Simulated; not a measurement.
## Energy of TiSi$_{2}$ along a shift of atoms along one path

System: TiSi$_{2}$ (6 atoms in the cell).
Method: DFT PBEsol, scalar-relativistic, plane waves, PAW, no spin polarisation.

The 6 runs differ only in the geometry, by a shift of atoms along one path in a fixed cell. The shift s is measured from run 4: Si5 moves along the Cartesian direction (−0.71, 0.00, −0.71), and Ti1, Ti2, Si3, Si4 and Si6 with it in fixed proportion. The structure derives from a Materials Project entry.

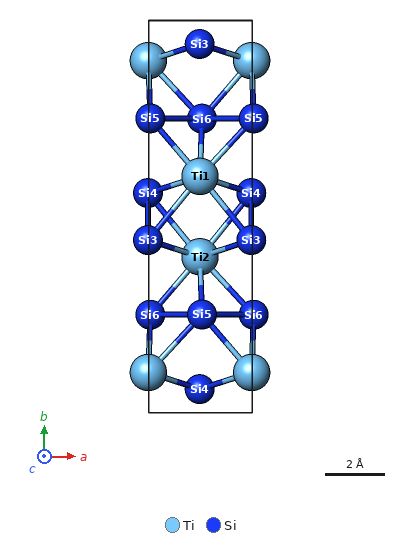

Figure 1. The structure of run 4 (ball-and-stick view of the cell 2 times as large as that of the calculation, set on its symmetry axes, along the c axis; atoms are numbered from 1 in the order of the input). An atom can appear more than once, as a periodic image.

## Input of run 4
```yaml
crystal:
  lattice:
    - [1.7585247991, -6.674123944, 0.0]
    - [1.7585247991, 6.674123944, 0.0]
    - [0.0, 0.0, 3.5556151821]
  atoms:
    - { symbol: Ti, position: [0.8932046458, 0.0981701298, 0.7457590449] }
    - { symbol: Ti, position: [0.0981701298, 0.8932046458, 0.2457590449] }
    - { symbol: Si, position: [0.5522577359, 0.4322850977, 0.7423128382] }
    - { symbol: Si, position: [0.4322850977, 0.5522577359, 0.2423128382] }
    - { symbol: Si, position: [0.2647986373, 0.7653590315, 0.7649152835] }
    - { symbol: Si, position: [0.7653590315, 0.2647986373, 0.2649152835] }
basis:
  ecutwfc: 420
kpoints:
  mp_grid: { grid: [14, 14, 14] }
hamiltonian:
  xc: pbesol
scf:
  occupations: { method: gaussian, width: 0.15 }
output:
  forces: true
  stress: true
  eigenvalues: true
```

Command:
```bash
dft run input.yaml --threads 2 --pin off --max-ram 5120MiB --backend cpu --events-out ev --progress --plain --runs-dir out
```

Run 3 differs from it as follows:
```diff
-    - { symbol: Ti, position: [0.8932046458, 0.0981701298, 0.7457590449] }
-    - { symbol: Ti, position: [0.0981701298, 0.8932046458, 0.2457590449] }
-    - { symbol: Si, position: [0.5522577359, 0.4322850977, 0.7423128382] }
-    - { symbol: Si, position: [0.4322850977, 0.5522577359, 0.2423128382] }
-    - { symbol: Si, position: [0.2647986373, 0.7653590315, 0.7649152835] }
-    - { symbol: Si, position: [0.7653590315, 0.2647986373, 0.2649152835] }
+    - { symbol: Ti, position: [0.8903295711, 0.0952950551, 0.7429317415] }
+    - { symbol: Ti, position: [0.0952950551, 0.8903295711, 0.2429317415] }
+    - { symbol: Si, position: [0.5471053471, 0.4271327089, 0.7371880637] }
+    - { symbol: Si, position: [0.4271327089, 0.5471053471, 0.2371880637] }
+    - { symbol: Si, position: [0.2748511936, 0.7754115878, 0.7748588059] }
+    - { symbol: Si, position: [0.7754115878, 0.2748511936, 0.2748588059] }
```

## Results, with one run withheld

```tsv
run	shift s of Si5 (Å)	free energy per atom, from the lowest run given (meV)	pressure (GPa)	force along the path (eV/Å)
1	−0.1000	27.42	0.86	2.010
2	−0.0750	19.60	0.63	1.741
3	−0.0500	?	?	?
4	0.0000	3.10	0.15	0.890
5	0.0250	0.00	0.06	0.596
6	0.1750	7.41	0.28	−1.180
```

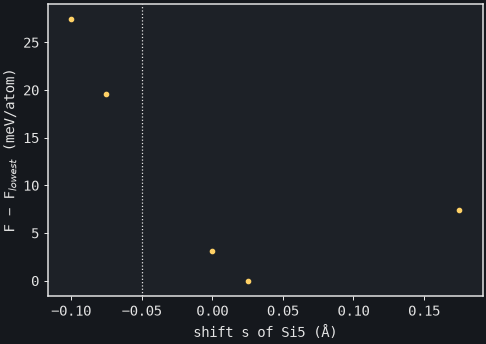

Figure 2. Free energy per atom of the runs given; the dotted line marks run 3.

Fit the runs given and predict run 3.

A cubic polynomial in the coordinate, fitted to the 5 runs given, misses them by at most 0.01 meV per atom. With x = s − 0.0050, it reads F = 2.3883 − 139.02 x + 963.84 x² + 162.79 x³ (meV per atom). At run 3 it gives 12.92 meV per atom, and the run itself gives 12.92. The slope of the fit gives a force −dF/ds of 1.461 eV/Å along the path (summed over the atoms that move), and the printed forces give 1.464 eV/Å. The fit has its minimum at s = 0.0758 Å.

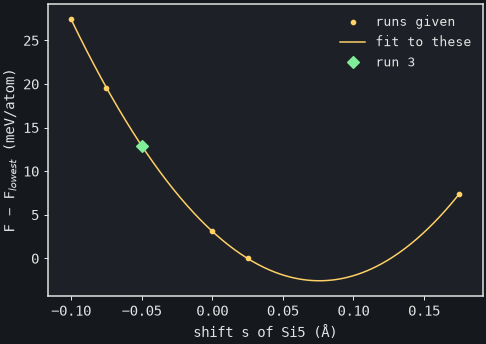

Figure 3. The fit and the withheld run.

## Output, shortened to warnings, some set-up lines, iterations and results (run 3)
```
Basis set: ecut = 420 eV, 1633 PW (Γ), exchange–correlation on 96×96×48 points (8 copies of the dense FFT grid, shifted against one another)
Symmetry: 2 space group operations
k-points: 744 of 2744 (time reversal used)
Initial density: superposition of atomic densities (neutral atoms: chi_scale 0, normalization atom), corrected by the library's trained network
[...]
SCF iter   1: F=—  HF=-7437.724793 eV  |F-HF|=—  |Δ(HF+E_count)|=         —  Δρ=5.38e-3  dr2=4.74e-2  ethr=1.77e-3  ⟨swp⟩=5.9  Hψ=94480  notcnv=0
SCF iter   2: F=—  HF=-7437.718978 eV  |F-HF|=—  |Δ(HF+E_count)|=   5.81e-3  Δρ=2.88e-3  dr2=1.43e-2  ethr=1.18e-4  ⟨swp⟩=1.0  Hψ=25303  notcnv=0
SCF iter   3: F=—  HF=-7437.716546 eV  |F-HF|=—  |Δ(HF+E_count)|=   2.43e-3  Δρ=3.79e-4  dr2=4.27e-4  ethr=3.58e-5  ⟨swp⟩=2.5  Hψ=25211  notcnv=0
SCF iter   4: F=—  HF=-7437.716468 eV  |F-HF|=—  |Δ(HF+E_count)|=   7.75e-5  Δρ=1.33e-4  dr2=2.70e-5  ethr=1.07e-6  ⟨swp⟩=2.1  Hψ=23509  notcnv=0
SCF iter   5: F=—  HF=-7437.716405 eV  |F-HF|=—  |Δ(HF+E_count)|=   6.35e-5  Δρ=3.40e-5  dr2=1.81e-6  ethr=6.75e-8  ⟨swp⟩=2.0  Hψ=24946  notcnv=0
SCF iter   6: F=-7437.716405 eV  HF=-7437.716405 eV  |F-HF|=2.58e-8  |Δ(HF+E_count)|=   2.57e-7  Δρ=7.47e-6  dr2=5.07e-8  ethr=2.50e-10  ⟨swp⟩=7.0  Hψ=93121  notcnv=0
SCF 1 converged in 6 iterations: F = -7437.716405 eV  dr2 = 5.07e-8
SCF converged after 6 iterations
Free energy (F): -7437.716405 eV
Harris-Foulkes:  -7437.716405 eV  (|F-HF|=2.58e-8)
Internal energy: -7437.698487 eV  (E = F + TS)
E sigma→0 (E₀):  -7437.707446 eV
Entropy (-TS):   -0.017918 eV (-2.986 meV/atom)
Fermi energy:    13.173571 eV
--- Per-component energies (eV) ---
  E_band       = -212.715329
  E_kinetic    = 722.977507
  E_local      = -2052.721116  (includes V_loc(G=0)·N_el)
  E_nonlocal   = 121.854921
  E_hartree    = 895.214219
  E_xc         = -421.388141
  E_vxc        = -442.558246  (∫ρ·V_xc dr)
  E_paw        = -4041.733908  (= ΣΔE_a)
  E_vpaw       = -352.696951  (= ΣTr[D̂ρ^β])
  E_aug_tail   = 0.000261  (compensation charges beyond the density's cutoff)
  E_ewald      = -2662.307241
  E_core_change = 0.405011  (= ΣΔE_core)
  E_smearing   = -0.017918  (= −TS)
  E_closure    = -0.000000  (closes the sum)
  Σ components = -7437.716405   (vs F -7437.716405, Δ=0.00e0)
--- Forces (eV/Å), atoms counted from 1 ---
  atom   1  Ti     0.17564809    -0.09380980     0.17354230
  atom   2  Ti     0.17564809     0.09380980     0.17354230
  atom   3  Si     0.19434157    -0.01305737     0.19305460
  atom   4  Si     0.19434157     0.01305737     0.19305460
  atom   5  Si    -0.36999822     0.01471759    -0.36660011
  atom   6  Si    -0.36999822    -0.01471759    -0.36660011
  max |Σ_I F_I| component: 1.71e-5 eV/Å
--- Stress (GPa, compression-positive) ---
        0.282074       0.000000      -0.039792
        0.000000       0.663238       0.000000
       -0.039792       0.000000       0.370115
  P = ⅓ Tr σ = 0.4385 GPa (4.385 kbar)
```

Run times: 6 timed runs behind this (PBEsol single point; inputs of 6 atoms) took 34 to 36 s of wall time each (median 35 s), on 2 threads of Intel Xeon 6975P-C (Granite Rapids). The hosts were shared with other jobs. The program was a development build.
